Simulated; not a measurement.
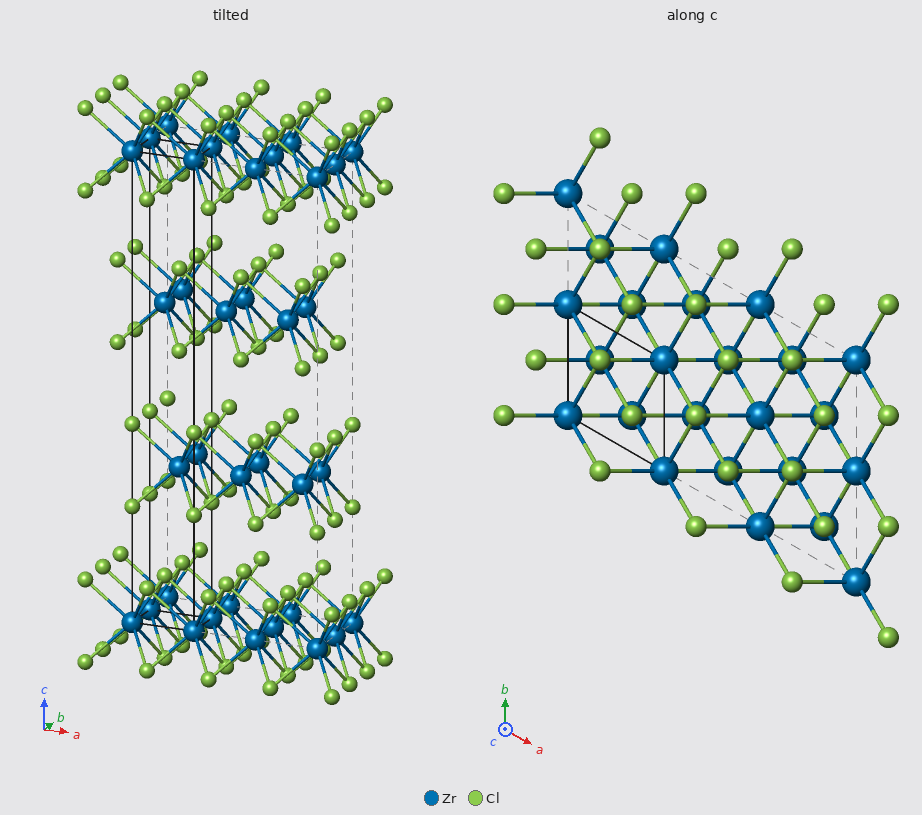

Structure drawing (ball-and-stick), viewed slightly off an axis and along the c axis. The picture spans 3×2×1 cells, one conventional unit cell being drawn with solid lines. Some neighbours outside the box are added.

Describe this structure.

- The material is ZrCl₂.
- The symmetry is that of R3m (No. 160), on a rhombohedral (trigonal R) lattice.
- Cell content 3 Zr, 6 Cl; Z = 3.
- Zr is linked to six Cl in a trigonal prismatic arrangement. Cl sits among three Zr in a trigonal pyramidal arrangement. Some metal-metal contacts may not be counted.
- The contacts within bonding distance build ZrCl2 layers parallel to (001).

The initial geometry was a structure as deposited in the Crystallography Open Database. Earlier steps of the study may have refined or changed the cell and positions. It was set up as input for a calculation with the program.

Timing: the PBE single point behind this (3 atoms in its input) lasted 0.02 s of wall time on 2 threads (processor not recorded). The program was a development build.
